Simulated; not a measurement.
# MoS2 (R-3m): further runs

One crystal, MoS2, is run at these levels: r2SCAN; tasks: single point, equation of state.

All numbers are computed with an electronic-structure code; they aren't measurements. Logs are shortened: lines on timing, memory, paths and dates and some standing lists are left out, and cuts for length are marked.

## 1. The crystal as given

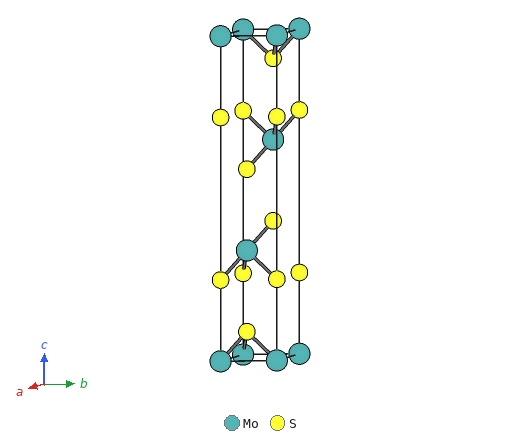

The structure, seen slightly off an axis (molybdenum teal, sulfur yellow).

Measurements of this composition are mostly on another form, of space group No. 194.

## 2. Single point, r2SCAN, 16.68 Å³/atom (volume scaled by 0.94)

input.yaml

```yaml
crystal:
  lattice:
    - [1.5531337754, 0.8967022033, 5.9901657895]
    - [-1.5531337754, 0.8967022033, 5.9901657895]
    - [0.0, -1.7934044066, 5.9901657895]
  atoms:
    - { symbol: Mo, position: [0.0, 0.0, 0.0] }
    - { symbol: S, position: [0.25, 0.25, 0.25] }
    - { symbol: S, position: [0.75, 0.75, 0.75] }
hamiltonian:
  xc: r2scan
  pseudopotentials: { kind: paw }
kpoints:
  mp_grid: { grid: [10, 10, 10] }
scf:
  occupations: { method: fermi_dirac, width: 0.05 }
output:
  forces: true
  stress: true
  eigenvalues: true
```

Potentials or basis: built-in PAW.

Launch:

```bash
dft run input.yaml --threads 2 --pin off --max-ram 5632MiB --backend cpu --events-out ev --progress --plain --runs-dir out
```

Standard output:

```text
Warning: RAYON_NUM_THREADS=2 ignored (pool sized by the plan → 2); use --threads N
basis.fft_grid_basis auto: the FFT boxes are laid along the combinations [[1, 0, -1], [0, 1, -1], [0, 0, 1]] of the cell's own vectors, 3.106, 3.106 and 6.253 Å long. The dense box has 24×24×48 points. Along the cell's own vectors, as sized, it would have 48×48×48, 4.00 times as many. Of the 12 symmetry operations that the crystal satisfies within crystal.symmetry.tolerance (time reversal apart; of a slab, those that keep its plane) the dense box along the cell's own vectors carries 12, and the one as laid loses 8 of those. basis.fft_grid_basis: typed keeps the cell's own vectors: state it where this run's energies or levels are differenced outside the engine with another run's, or held beside a run that keeps those vectors.
Engine: dft, x86_64-unknown-linux-gnu
Pseudopotentials: kind: paw
Pseudopotential: Mo, paw, valence charge 14, recommended cutoff 500 eV (meta_gga), Mo.paw
Pseudopotential: S, paw, valence charge 6, recommended cutoff 500 eV (meta_gga), S.paw
Functional definition: r2SCAN
  parameter k0 = 0.174
  parameter k1 = 0.065
  parameter a1 = 4.9479
  exchange = r2scan_x(k0 = k0, k1 = k1, a1 = a1)
  correlation = r2scan_c
Crystal: 3 atoms, lattice volume = 50.055 Å³
Basis set: ecut = 500 eV, 1263 PW (Γ), FFT grids on a1−a3, a2−a3, a3, exchange–correlation on 96×96×192 points (64 copies of the dense FFT grid, shifted against one another)
Bands: 17, of which v1, the nominal top of the filled ones, is band 13 counted from 1 (12 counted from 0)
Symmetry: 12 space group operations
Space group: R-3m (ITA 166), of the structure as read, at distance tolerance 3.7e-5 Å
k-points: 116 of 1000
Non-local potential: Mo, projectors of the file, l = 0: 3, l = 1: 2, l = 2: 2, l = 3: 1
Non-local potential: S, projectors of the file, l = 0: 2, l = 1: 2, l = 2: 2
PAW form: soft (Blöchl's): semilocal exchange-correlation on the pseudo side does not see the compensation charge
PAW frozen core: Mo, regenerated for the run's functional (the file was generated under x = pbe(κ = 0.804, μ = 0.2195149727645171), c = pbe(β = 0.06672455060314922))
PAW frozen core: S, regenerated for the run's functional (the file was generated under x = pbe(κ = 0.804, μ = 0.2195149727645171), c = pbe(β = 0.06672455060314922))
PAW one-centre angular grid: Mo, 590 points (default); XC on 160 Gauss nodes
PAW one-centre angular grid: S, 302 points (default); XC on 160 Gauss nodes
Initial density: superposition of atomic densities (neutral atoms: chi_scale 0, normalization atom), corrected by the library's trained network
Initial wavefunctions: pseudopotential atomic-orbital guess
Functional: x = r2scan, c = r2scan; τ floored in thin density (d = 2e-4 eV/Å³)
SCF iter   1: F=—  HF=-6780.970269 eV  |F-HF|=—  |Δ(HF+E_count)|=         —  Δρ=1.16e-2  dr2=1.50e-1  dr2_τ=5.67e-2  ethr=1.77e-3  ⟨swp⟩=6.1  Hψ=11165  notcnv=0
preconditioner: auto → Kerker (q_TF=auto, 2.446 Å⁻¹)  [metal: Δε(μ)=0.038 eV  Ē_g=9.043 eV  σ=0.050 eV  W_gap=0.19  n_scr=16 (ndim 8)  ℏωp=22.3 eV  f_vac=0.009  D(μ)=0.58/eV (n_scr^D=2)]
SCF iter   2: F=—  HF=-6780.989465 eV  |F-HF|=—  |Δ(HF+E_count)|=   1.92e-2  Δρ=5.03e-3  dr2=1.88e-2  dr2_τ=2.62e-3  ethr=5.78e-4  ⟨swp⟩=2.0  Hψ=3334  notcnv=0
SCF iter   3: F=—  HF=-6780.989221 eV  |F-HF|=—  |Δ(HF+E_count)|=   2.44e-4  Δρ=2.25e-3  dr2=6.04e-3  dr2_τ=1.98e-4  ethr=7.23e-5  ⟨swp⟩=2.2  Hψ=2700  notcnv=0
SCF iter   4: F=—  HF=-6780.989270 eV  |F-HF|=—  |Δ(HF+E_count)|=   4.94e-5  Δρ=6.20e-4  dr2=4.82e-4  dr2_τ=7.62e-6  ethr=2.32e-5  ⟨swp⟩=2.0  Hψ=2771  notcnv=0
SCF iter   5: F=—  HF=-6780.989290 eV  |F-HF|=—  |Δ(HF+E_count)|=   2.01e-5  Δρ=1.92e-4  dr2=3.50e-5  dr2_τ=1.39e-6  ethr=1.86e-6  ⟨swp⟩=2.0  Hψ=2864  notcnv=0
SCF iter   6: F=—  HF=-6780.989295 eV  |F-HF|=—  |Δ(HF+E_count)|=   5.18e-6  Δρ=4.87e-5  dr2=1.93e-6  dr2_τ=6.64e-8  ethr=1.35e-7  ⟨swp⟩=2.8  Hψ=3246  notcnv=0
SCF iter   7: F=-6780.989296 eV  HF=-6780.989296 eV  |F-HF|=6.37e-8  |Δ(HF+E_count)|=   4.83e-7  Δρ=1.48e-5  dr2=9.84e-8  dr2_τ=8.50e-9  ethr=3.85e-10  ⟨swp⟩=4.9  Hψ=10549  notcnv=0
SCF 1 converged in 7 iterations: F = -6780.989296 eV  dr2 = 9.84e-8
SCF converged after 7 iterations
Free energy (F): -6780.989296 eV
Harris-Foulkes:  -6780.989296 eV  (|F-HF|=6.37e-8)
Internal energy: -6780.983866 eV  (E = F + TS)
E sigma→0 (E₀):  -6780.986581 eV
Entropy (-TS):   -0.005430 eV (-1.810 meV/atom)
Fermi energy:    12.258416 eV
--- Per-component energies (eV) ---
  E_band       = -150.857481
  E_kinetic    = 663.112034
  E_local      = -1934.766276  (includes V_loc(G=0)·N_el)
  E_nonlocal   = 199.527959
  E_hartree    = 750.076601
  E_xc         = -365.177229
  E_vxc        = -449.782132  (∫ρ·V_xc dr)
  E_paw        = -4436.554823  (= ΣΔE_a)
  E_vpaw       = -155.056548  (= ΣTr[D̂ρ^β])
  E_aug_tail   = 0.000002  (compensation charges beyond the density's cutoff)
  E_vtau       = 25.949468  (kinetic-family band-sum trace: ∫τ·v_τ [+ j·A + Jᵃ·Aᵃ] dr)
  E_ewald      = -1656.761397
  E_core_change = -0.440737  (= ΣΔE_core)
  E_smearing   = -0.005430  (= −TS)
  E_closure    = 0.000000  (closes the sum)
  Σ components = -6780.989296   (vs F -6780.989296, Δ=0.00e0)
--- Forces (eV/Å), atoms counted from 1 ---
  atom   1  Mo     0.00000000    -0.00000000     0.00000000
  atom   2  S     -0.00000000     0.00000000    -2.02717473
  atom   3  S      0.00000000    -0.00000000     2.02717473
  max |Σ_I F_I| component: 4.44e-16 eV/Å
--- Stress (GPa, compression-positive) ---
       17.765951       0.000000       0.000000
        0.000000      17.765951      -0.000000
        0.000000      -0.000000      21.259856
  P = ⅓ Tr σ = 18.9306 GPa (189.306 kbar)
--- Band table (eV; the first three rows and the last of 116) ---
  k-point 0: bands = ["-51.5920", "-25.0087", "-24.8215", "-24.8215", "-4.1943", "-2.2645", "4.3788", "7.4383", "7.4383", "10.1850", "10.7735", "10.9821", "10.9821", "11.9164", "11.9164", "16.0278", "16.0278"]
  k-point 1: bands = ["-51.5864", "-24.9976", "-24.8739", "-24.8332", "-4.0054", "-2.2450", "4.6109", "7.0342", "7.5395", "9.9789", "10.3752", "10.4105", "10.9006", "12.2096", "12.5030", "15.5135", "15.8891"]
  k-point 2: bands = ["-51.5717", "-25.0101", "-24.9677", "-24.8637", "-3.4843", "-2.1806", "5.1707", "6.4866", "7.6940", "8.2704", "9.8807", "10.2977", "10.7011", "12.6259", "13.0844", "15.3168", "15.7491"]
  k-point 115: bands = ["-51.5920", "-25.0089", "-24.8215", "-24.8215", "-3.9041", "-2.7541", "5.4952", "7.4570", "7.4570", "7.8302", "10.9938", "10.9938", "11.8009", "11.8009", "12.2179", "16.1655", "16.1655"]
```

Run time: 16 s. Hardware: 2 threads of Intel Xeon at 2.50GHz (Skylake/Cascade Lake), shared host; peak memory 0.54 GiB.

Results:

```
Free energy            : -6780.9893 eV
Pressure               : 18.9 GPa
Largest force          : 2.027 eV/Å
Band gap on the k mesh : none (metal or under the smearing width)
```

Caveat: the cell's inner coordinates are idealised or old, which leaves forces on the atoms.

## 3. Single point, r2SCAN, 17.04 Å³/atom (volume scaled by 0.96)

input.yaml: that of step 2 with these lines changed.

```diff
@@ -2,5 +2,5 @@
   lattice:
-    - [1.5531337754, 0.8967022033, 5.9901657895]
-    - [-1.5531337754, 0.8967022033, 5.9901657895]
-    - [0.0, -1.7934044066, 5.9901657895]
+    - [1.5640716975, 0.9030172156, 6.0323514456]
+    - [-1.5640716975, 0.9030172156, 6.0323514456]
+    - [0.0, -1.8060344312, 6.0323514456]
   atoms:
@@ -20 +20,5 @@
   eigenvalues: true
+  write_density: true
+  write_potential: true
+  elf: true
+  volumetric_format: npy
```

Potentials or basis: built-in PAW.

Launch:

```bash
dft run input.yaml --threads 2 --pin off --max-ram 5632MiB --backend cpu --events-out ev --progress --plain --runs-dir out
```

It took 22 s on 2 threads of Intel Xeon at 2.50GHz (Skylake/Cascade Lake), shared host; peak memory 0.55 GiB.

It converged, with:

```
Free energy            : -6781.1003 eV
Pressure               : 14.5 GPa
Largest force          : 1.586 eV/Å
Band gap on the k mesh : none (metal or under the smearing width)
```

Caveat: the cell's inner coordinates are idealised or old, which leaves forces on the atoms.

## 4. Single point, r2SCAN, 17.39 Å³/atom (volume scaled by 0.98)

input.yaml: that of step 3 with these lines changed.

```diff
@@ -2,5 +2,5 @@
   lattice:
-    - [1.5640716975, 0.9030172156, 6.0323514456]
-    - [-1.5640716975, 0.9030172156, 6.0323514456]
-    - [0.0, -1.8060344312, 6.0323514456]
+    - [1.5748587398, 0.9092451173, 6.073955184]
+    - [-1.5748587398, 0.9092451173, 6.073955184]
+    - [0.0, -1.8184902347, 6.073955184]
   atoms:
```

Launch:

```bash
dft run input.yaml --threads 2 --pin off --max-ram 5632MiB --backend cpu --events-out ev --progress --plain --runs-dir out
```

Run time: 23 s. Hardware: 2 threads of Intel Xeon at 2.50GHz (Skylake/Cascade Lake), shared host; peak memory 0.55 GiB.

The run converged. Its results:

* Free energy: -6781.1835 eV
* Pressure: 10.6 GPa
* Largest force: 1.177 eV/Å
* Band gap on the k mesh: none (metal or under the smearing width)

Caveat: the cell's inner coordinates are idealised or old, which leaves forces on the atoms.

## 5. Single point, r2SCAN, 17.75 Å³/atom

input.yaml

```yaml
crystal:
  lattice:
    - [1.5855, 0.9153888518, 6.1149966667]
    - [-1.5855, 0.9153888518, 6.1149966667]
    - [0.0, -1.8307777036, 6.1149966667]
  atoms:
    - { symbol: Mo, position: [0.0, 0.0, 0.0] }
    - { symbol: S, position: [0.25, 0.25, 0.25] }
    - { symbol: S, position: [0.75, 0.75, 0.75] }
hamiltonian:
  xc: r2scan
  pseudopotentials: { kind: paw }
kpoints:
  mp_grid: { grid: [10, 10, 10] }
scf:
  occupations: { method: fermi_dirac, width: 0.05 }
output:
  forces: true
  stress: true
  eigenvalues: true
```

Launch:

```bash
dft run input.yaml --threads 2 --pin off --max-ram 5632MiB --backend cpu --events-out ev --progress --plain --runs-dir out
```

It took 15 s on 2 threads of Intel Xeon at 2.50GHz (Skylake/Cascade Lake), shared host; peak memory 0.55 GiB.

Results (log left out):

- Free energy: -6781.2416 eV
- Pressure: 7.0 GPa
- Largest force: 0.798 eV/Å
- Band gap on the k mesh: none (metal or under the smearing width)

Caveat: the cell's inner coordinates are idealised or old, which leaves forces on the atoms.

## 6. Single point, r2SCAN, 18.10 Å³/atom (volume scaled by 1.02)

input.yaml: that of step 5 with these lines changed.

```diff
@@ -2,5 +2,5 @@
   lattice:
-    - [1.5855, 0.9153888518, 6.1149966667]
-    - [-1.5855, 0.9153888518, 6.1149966667]
-    - [0.0, -1.8307777036, 6.1149966667]
+    - [1.596000306, 0.9214512063, 6.1554945136]
+    - [-1.596000306, 0.9214512063, 6.1554945136]
+    - [0.0, -1.8429024126, 6.1554945136]
   atoms:
```

Potentials or basis: built-in PAW.

Launch:

```bash
dft run input.yaml --threads 2 --pin off --max-ram 5632MiB --backend cpu --events-out ev --progress --plain --runs-dir out
```

It took 16 s on 2 threads of Intel Xeon at 2.50GHz (Skylake/Cascade Lake), shared host; peak memory 0.55 GiB.

The run converged. Its results:

```yaml
Free_energy: -6781.2772 eV
Pressure: 3.8 GPa
Largest_force: 0.446 eV/Å
Band_gap_on_the_k_mesh: none (metal or under the smearing width)
```

Caveat: the cell's inner coordinates are idealised or old, which leaves forces on the atoms.

## 7. Single point, r2SCAN, 18.46 Å³/atom (volume scaled by 1.04)

input.yaml: that of step 6 with these lines changed.

```diff
@@ -2,5 +2,5 @@
   lattice:
-    - [1.596000306, 0.9214512063, 6.1554945136]
-    - [-1.596000306, 0.9214512063, 6.1554945136]
-    - [0.0, -1.8429024126, 6.1554945136]
+    - [1.6063642348, 0.9274348234, 6.1954663772]
+    - [-1.6063642348, 0.9274348234, 6.1954663772]
+    - [0.0, -1.8548696467, 6.1954663772]
   atoms:
@@ -20 +20,5 @@
   eigenvalues: true
+  write_density: true
+  write_potential: true
+  elf: true
+  volumetric_format: npy
```

Launch:

```bash
dft run input.yaml --threads 2 --pin off --max-ram 5632MiB --backend cpu --events-out ev --progress --plain --runs-dir out
```

It took 23 s on 2 threads of Intel Xeon at 2.50GHz (Skylake/Cascade Lake), shared host; peak memory 0.55 GiB.

The run converged. Its results:

```
Free energy            : -6781.2923 eV
Pressure               : 0.8 GPa
Largest force          : 0.118 eV/Å
Band gap on the k mesh : none (metal or under the smearing width)
```

Caveat: the cell's inner coordinates are idealised or old, which leaves forces on the atoms.

## 8. Single point, r2SCAN, 18.81 Å³/atom (volume scaled by 1.06)

input.yaml

```yaml
crystal:
  lattice:
    - [1.61659613, 0.9333422108, 6.2349290104]
    - [-1.61659613, 0.9333422108, 6.2349290104]
    - [0.0, -1.8666844216, 6.2349290104]
  atoms:
    - { symbol: Mo, position: [0.0, 0.0, 0.0] }
    - { symbol: S, position: [0.25, 0.25, 0.25] }
    - { symbol: S, position: [0.75, 0.75, 0.75] }
hamiltonian:
  xc: r2scan
  pseudopotentials: { kind: paw }
kpoints:
  mp_grid: { grid: [10, 10, 10] }
scf:
  occupations: { method: fermi_dirac, width: 0.05 }
output:
  forces: true
  stress: true
  eigenvalues: true
```

Launch:

```bash
dft run input.yaml --threads 2 --pin off --max-ram 5632MiB --backend cpu --events-out ev --progress --plain --runs-dir out
```

It took 17 s on 2 threads of Intel Xeon at 2.50GHz (Skylake/Cascade Lake), shared host; peak memory 0.55 GiB.

Results (log left out):

* Free energy: -6781.2891 eV
* Pressure: -1.8 GPa
* Largest force: 0.186 eV/Å
* Band gap on the k mesh: none (metal or under the smearing width)

Caveat: the cell's inner coordinates are idealised or old, which leaves forces on the atoms.

## 9. Equation of state, r2SCAN

Potentials or basis: built-in PAW.

This step only gathers the single runs of the series.

What came out:

```
Equilibrium volume                        : 18.57 Å³/atom
Bulk modulus at fixed shape and positions : 140 GPa
Pressure derivative of the bulk modulus   : 4.3
```

Energy against volume, from the lowest point:
| volume (Å³/atom) | energy (meV/atom) |
| --- | --- |
| 16.685 | 101.01 |
| 17.040 | 64.03 |
| 17.395 | 36.29 |
| 17.750 | 16.91 |
| 18.105 | 5.06 |
| 18.460 | 0.00 |
| 18.815 | 1.08 |

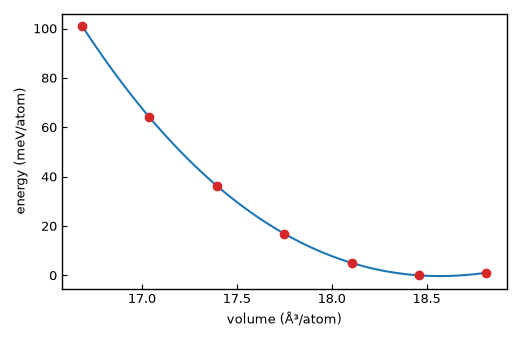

Energy against volume with the fitted curve.

Caveat: the cell was scaled at fixed shape and fractional positions, which overstates the stiffness of a crystal with free parameters, most of all of layers and chains; the PAW data sets were made with another functional, which shifts forces and pressure a little; the cell's inner coordinates are idealised or old, which leaves forces on the atoms.
